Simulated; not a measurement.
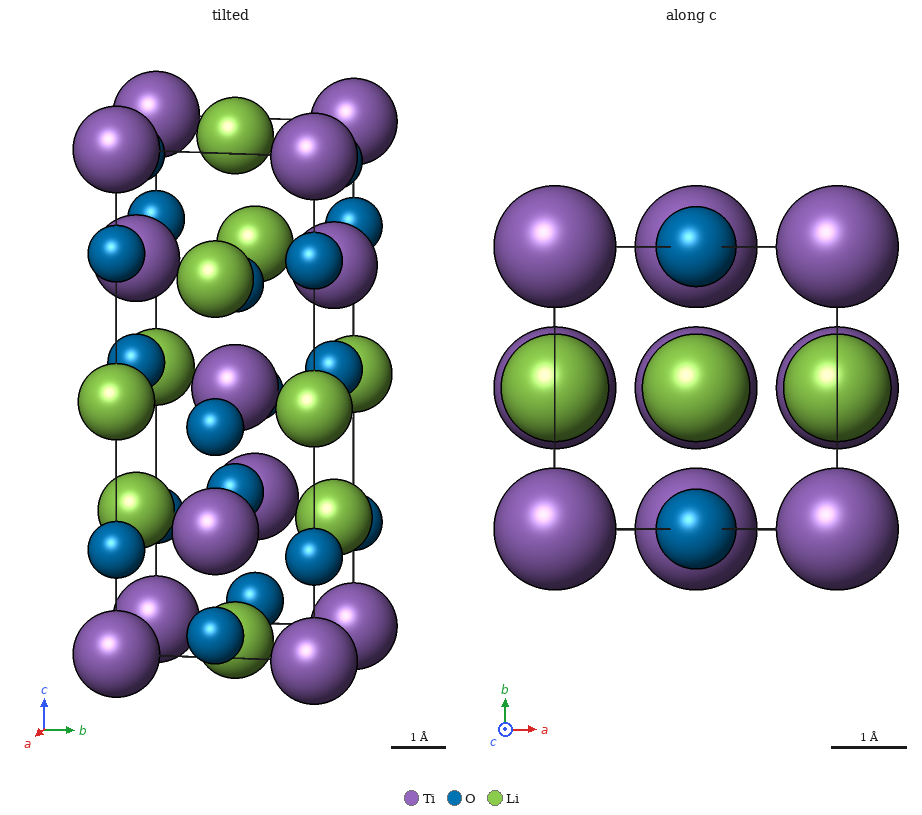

This spheres-only model is shown slightly off an axis and along the c axis. One conventional unit cell is outlined, and atoms on its boundary appear in each equivalent place.

The box has a = 3.804 Å, b = 3.804 Å, c = 9.668 Å, α = 90.00°, β = 90.00°, γ = 90.00°.

The composition is LiTiO2.

### Identify the Bravais lattice.

Body-centred tetragonal.

### Determine the space group.

I4_1/amd (No. 141), with Ti on 4a, O on 8e and Li on 4b.

Provenance: a structure based on an entry of the Crystallography Open Database. Earlier steps of the study may have refined or changed the cell and positions. The program was used for an electronic-structure calculation on it.

At this level of theory the cell isn't at rest (compressed, at 34 GPa), so its distances can differ from those at equilibrium, the more so the softer the solid.

The PBE+U+D3(BJ) single point behind this (8 atoms in its input) took 9.9 s on 2 threads of Arm Neoverse V1, with a peak memory of 0.49 GiB. The host was shared, and the program was a development build.
